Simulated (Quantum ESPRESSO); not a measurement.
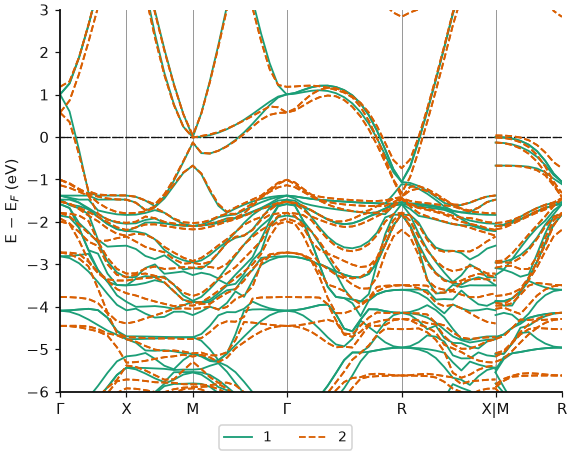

Band structures of Au₃Cu, space group Pm-3m, 4 atoms in the cell (cubic a = 3.980 Å), by two methods on the same cell. Each is counted from its own Fermi level.

Which curve is which? The methods: PBEsol, PBEsol+SOC.

Answer. 1 is PBEsol; 2 is PBEsol+SOC. PBEsol gives a metal and PBEsol+SOC gives a metal. Spin-orbit coupling splits levels that are degenerate without it.

Settings. PBEsol: unnamed-code NC SR PBE, no spin polarisation, no spin-orbit coupling, 7×7×7 k mesh, 1252 eV cutoff, Fermi-Dirac smearing of 0.05 eV (Quantum ESPRESSO 7.5). PBEsol+SOC: PseudoDojo 0.4 FR PBE standard, spin-orbit coupling, no magnetisation, 7×7×7 k mesh, 1252 eV cutoff, Fermi-Dirac smearing of 0.05 eV (Quantum ESPRESSO).

The potentials were made for another functional.

Wall times with 4 atoms in the input: PBEsol band structure, 3 min; PBEsol band structure with spin-orbit coupling, 18 min. They ran on 2 MPI ranks of Arm Neoverse V1. Each time covers all that its run computed. The hosts were shared with other jobs, which can slow a run.
